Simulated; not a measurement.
System: WS₂, space group P6_3/mmc (No. 194).

Structure:
```xyz
6
Lattice="-3.1542 0.0000 0.0000 -1.5771 -2.7316 0.0000 0.0000 0.0000 12.1399" Properties=species:S:1:pos:R:3 pbc="T T T"
W    -1.5771   -0.9105    3.0350
W    -3.1542   -1.8211    9.1049
S    -1.5771   -0.9105    7.5302
S    -3.1542   -1.8211    1.4603
S    -1.5771   -0.9105   10.6796
S    -3.1542   -1.8211    4.6097
```

How it was computed, with an electronic-structure code: rigid slide of a crystal across a plane by tilting cell vector c, one fault a cell, unrelaxed, by plane-wave density functional theory with PAW datasets, free energies less that of the undisturbed cell; scalar-relativistic. Level: PBE with D3(BJ), no spin polarisation.

| setting | value |
| --- | --- |
| wave cutoff | 420 eV |
| k mesh | 10×10×3 |
| occupations | Gaussian |
| smearing width | 0.05 eV |
| k shift | (0, 0, 0) (mesh steps) |
| start | relaxed |
| height of the cut | 0 (fraction of cell vector c) |
| slip vector | (1, 0) (multiples of cell vectors a and b) |

The points at slip 0.6, 0.7, 0.8 and 0.9 follow from computed ones by symmetry.

What does the calculation give for the fault energy, shear traction and gap on the k mesh against slip? The slip takes the values 0.0, 0.1, 0.2, 0.3, 0.4, 0.5, 0.6, 0.7, 0.8, 0.9.

The highest fault energy among the points, the barrier to rigid slip along this vector, is 200 mJ/m² at slip 0.5; no local minimum, hence no metastable fault, shows among the points. The shear traction goes from 0.00 GPa at slip 0.0 to −1.09 GPa at 0.9, not monotonically, with a high of 1.94 GPa at 0.3 and a low of −1.94 GPa at 0.7. The gap on the k mesh stays open and runs from 0.959 eV at slip 0.0 to 0.947 eV at 0.9, with its least value, 0.897 eV, at 0.4. The spacing at cut is 2.92 Å.

```tsv
slip (fraction of the slip vector)	fault energy (mJ/m²)	shear traction (GPa)	gap on the k mesh (eV)
0.0	0.0	0.00	0.959
0.1	17.6	1.09	0.947
0.2	65.2	1.84	0.928
0.3	126.9	1.94	0.908
0.4	179.3	1.25	0.897
0.5	199.8	0.00	0.901
0.6	179.3	-1.25	0.897
0.7	126.9	-1.94	0.908
0.8	65.2	-1.84	0.928
0.9	17.6	-1.09	0.947
```

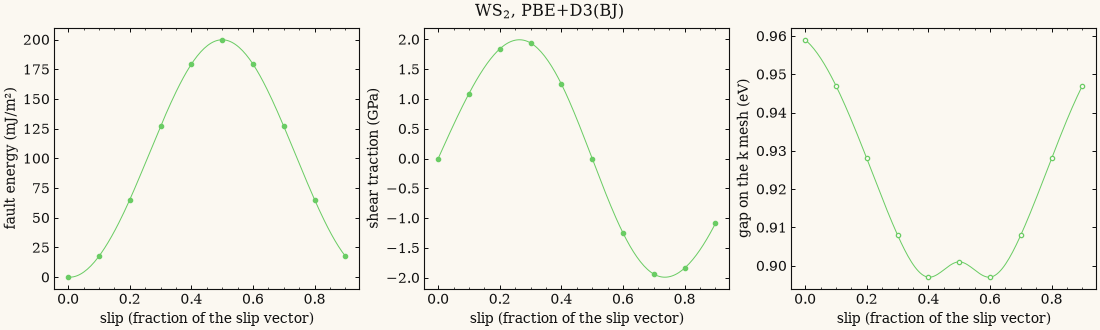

Keep in mind: odd k mesh can miss points on the zone edge.

Time and hardware: 6 of the runs behind this (PBE+D3(BJ) single point; inputs of 6 atoms) took 3.2 to 19 s of wall time each (median 13 s), on 2 threads of Arm Neoverse V2. Launch command: `dft run input.yaml --threads 2 --pin off --max-ram 5120MiB --backend cpu --events-out ev --progress --plain --runs-dir out`. The hosts were shared, so the times are rough. The program was a development build.
